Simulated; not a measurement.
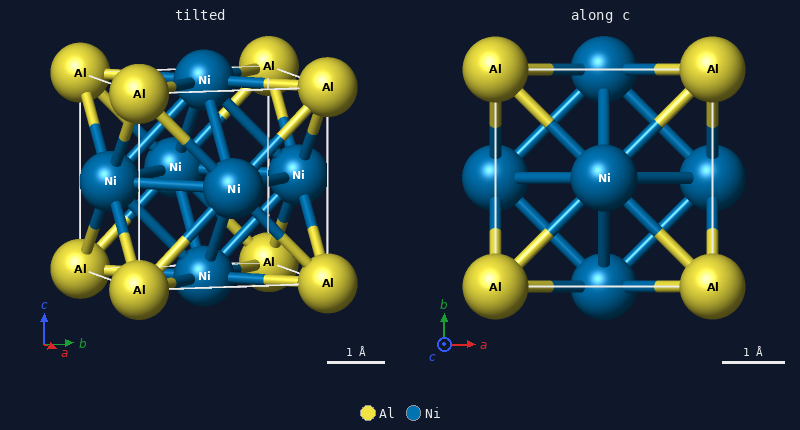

We look at a ball-and-stick model of the crystal slightly off an axis and along the c axis. The frame is the conventional unit cell; atoms at its boundary are shown with their periodic copies. Cell: a = 3.52 Å, b = 3.52 Å, c = 3.52 Å, α = 90.00°, β = 90.00°, γ = 90.00°.

Its origin is a structure listed in the Materials Project. Earlier steps of the study may have refined or changed the cell and positions. A calculation with the program used it as input.

**What can be read from this drawing?**

The stoichiometry is AlNi$_{3}$. The atoms follow space group Pm-3m (No. 221); the Bravais lattice is primitive cubic. It adopts the structure known as Cu₃Au (L1₂) type. Counting shared atoms by their share gives 1 Al, 3 Ni, or 4 atoms. About every Al there are twelve Ni in a cuboctahedral arrangement at about 2.5 Å. Each Ni has eight Ni and four Al in a cuboctahedral arrangement (about 2.5 Å to Ni, 2.5 Å to Al). The bonds build a three-dimensional framework.

Level of theory and settings: DFT PBEsol, scalar-relativistic, plane waves, PAW, plane waves up to 420 eV, k-points on a 12×12×12 grid, Gaussian smearing of 0.1 eV, collinear spins.

**Which atoms carry magnetic moments in this run, and how do they order?**

The state reached is ferromagnetic. Sizes: Ni 0.3 μB; net moment 0.7 μB in the run's cell of 4 atoms.

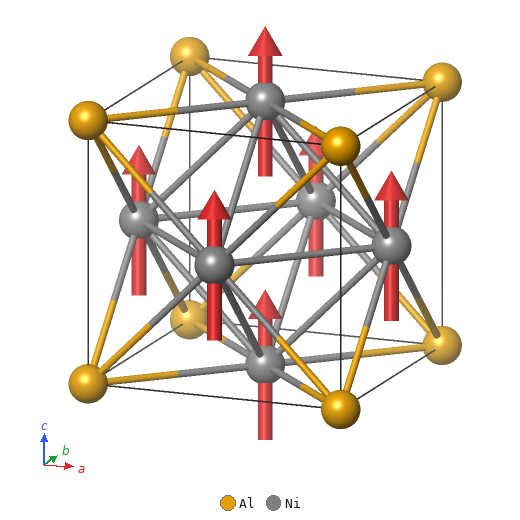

Site moments above 0.25 μB as arrows, small induced ones on non-metal atoms left out (red along the largest or up, blue against, purple across). The run's cell of 4 atoms is drawn.

**Is the electronic structure metallic or gapped?**

No gap: in this calculation bands cross the Fermi level.

**List the Bader charges.**

Al +1.94 e; Ni -0.65 e.

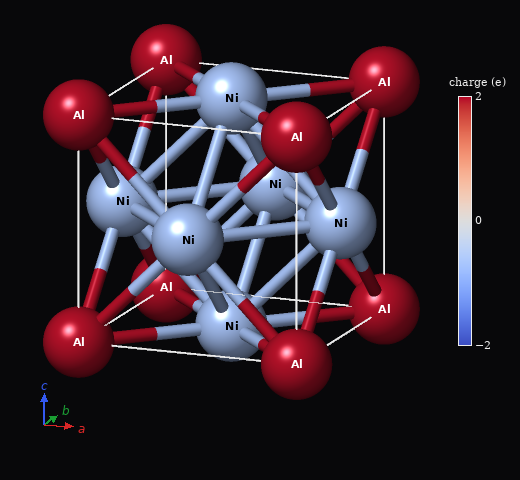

The atoms coloured by those charges. The run's cell of 4 atoms is drawn.

**Does the calculation find this structure at rest?**

Yes. All forces vanish to within 0.01 eV/Å. The pressure is 0.0 GPa, close to zero.

A run of the calculation behind this (4 atoms in its input, 2 SCF iterations) needed 49 s of wall time on one thread of AMD EPYC 7R43 (Zen 3), with a peak memory of 0.6 GiB. Command: `dft run input.yaml --threads 1 --pin off --max-ram 2560MiB --backend cpu --events-out ev --progress --plain --runs-dir out`. The host was shared with other jobs. The program was a development build.
